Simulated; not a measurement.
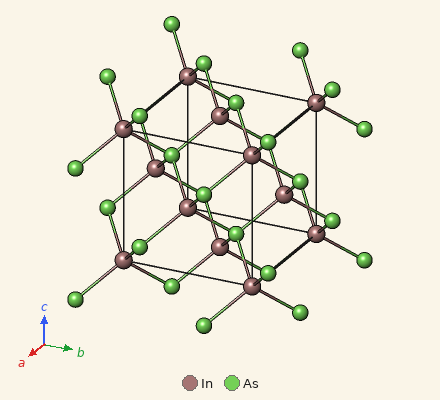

InAs (F-43m, No. 216): a calculation's input that goes back to an entry of the Crystallography Open Database (an earlier step may have relaxed or displaced it).

```yaml
crystal:
  lattice:
    - [6.10770, 0.00000, 0.00000]
    - [0.00000, 6.10770, 0.00000]
    - [0.00000, 0.00000, 6.10770]
  atoms:
    - { symbol: In, position: [0.00000, 0.00000, 0.00000] }
    - { symbol: As, position: [0.25000, 0.25000, 0.25000] }
    - { symbol: In, position: [0.00000, 0.50000, 0.50000] }
    - { symbol: As, position: [0.25000, 0.75000, 0.75000] }
    - { symbol: In, position: [0.50000, 0.00000, 0.50000] }
    - { symbol: As, position: [0.75000, 0.25000, 0.75000] }
    - { symbol: In, position: [0.50000, 0.50000, 0.00000] }
    - { symbol: As, position: [0.75000, 0.75000, 0.25000] }
```

Q: What will a dark-field STEM-like image along [211] show? Simulation: incoherent imaging, intensity Z^1.7 per atom, probe width 0.53 Å, thin sample.

A: The columns repeat on a rectangular net of 2.16 × 3.53 Å (plane group pm). The brightest columns hold 1 In per repeat; in falling brightness follow 1 As (about 50 %). Brightness is counted from the darkest point of the image. The closest visible columns (As and In) are 0.88 Å apart in projection. Along the beam the structure repeats every 7.48 Å (by the cell; the image doesn't show it).

| column | atoms along the beam per repeat | peak brightness |
| --- | --- | --- |
| In | 1 In | 100 % |
| As | 1 As | 50 % |

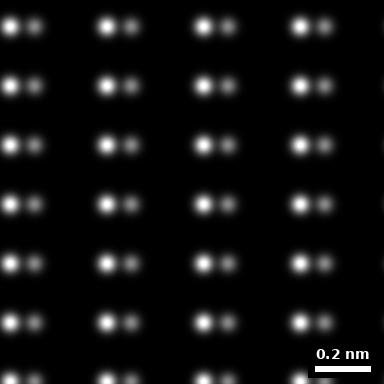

The simulated image.

The PBEsol single point behind this (2 atoms in its input) needed 8.1 s on 4 threads of Intel Xeon at 2.5 GHz (Skylake/Cascade Lake), with a peak memory of 0.43 GiB. Launch command: `dft run input.yaml --threads 4 --pin off --max-ram 7168MiB --backend cpu --events-out ev --progress --plain --runs-dir out`. The host was shared, and the program was a development build.
